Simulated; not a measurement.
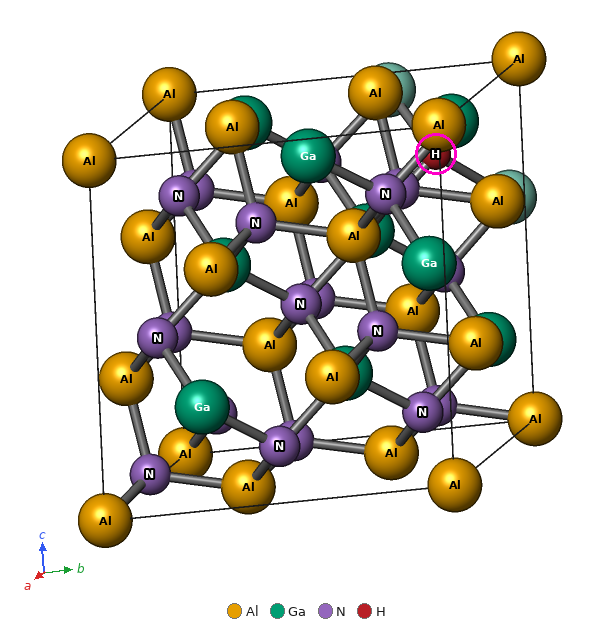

Crystal structure, ball-and-stick style, seen slightly off an axis. The lines enclose the simulation cell; boundary atoms appear with their images. The neighbours of the ringed atom that lie outside the box are added in fainter colours.

Bond cut-offs: Al–N up to 2.40 Å, Ga–H up to 2.09 Å, Ga–N up to 2.48 Å (cut-off distances).

The composition is Al$_{9}$Ga$_{9}$HN$_{18}$.

**What are the neighbours of Al?**

Four N in a tetrahedral arrangement.

**Describe the bonded network.**

The bonds build a three-dimensional framework.

The initial geometry was a structure listed in the Materials Project, repeated into a supercell with a point defect put in. The atoms were relaxed in a fixed cell with DFT PBE, scalar-relativistic, plane waves, PAW.

Cost: a run of the PBE relaxation behind this (37 atoms in its input) took 4.7 min of wall time on 4 threads of Arm Neoverse V2, with a peak memory of 2 GiB. The host was shared, and the program was a development build.
